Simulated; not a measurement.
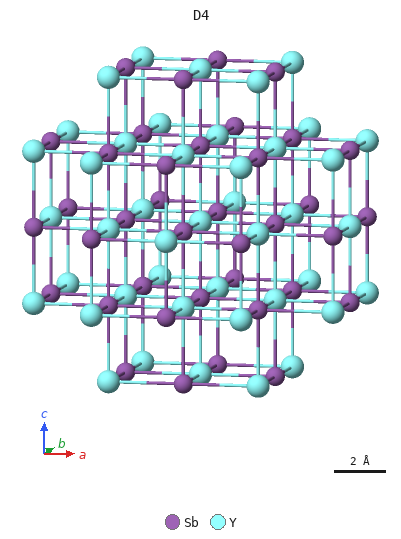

Solid YSb (set up in Fm-3m), relaxed (cell and atoms) with several dispersion corrections. The picture shows the result with D4. A ball-and-stick model of the conventional cell (4 times the calculation's cell), seen slightly off an axis. Lengths and directions refer to the drawn axes.

Computed with an electronic-structure code: PBE, built-in PAW. Settings: plane-wave cutoff 420 eV; k-point mesh 8 × 8 × 8; occupations fermi-dirac; smearing width 0.05 eV; no spin polarisation; cell and atoms relaxed; force threshold 0.01 eV/Å.

| dispersion correction | volume (Å³/atom) | a (Å) |
| --- | --- | --- |
| D3(BJ)-ATM | ? | ? |
| D4 | 28.859 | 6.135 |
| D3(BJ) | 28.734 | 6.126 |
| none | 29.866 | 6.205 |

Q: One row is withheld. What does the calculation give there?

A: With D3(BJ)-ATM the volume falls between D3(BJ) (28.734) and D4 (28.859). The calculation gives 28.856 Å³/atom (a = 6.134 Å). In order of volume: D3(BJ) < D3(BJ)-ATM ≈ D4 < none; the spread is 3.9 %.

Each member starts from this one structure; whether another phase lies lower wasn't checked.

Time and hardware: 4 timed runs behind this (inputs of 2 atoms) needed 4.1 to 5.3 s of wall time each, on 2 threads of Arm Neoverse V1. For example: PBE cell relaxation, 4.1 s; PBE+D4 cell relaxation, 5.3 s; PBE+D3(BJ) cell relaxation, 5.3 s. The times give a sense of scale, and aren't a controlled comparison. The hosts were shared, and the program was a development build.
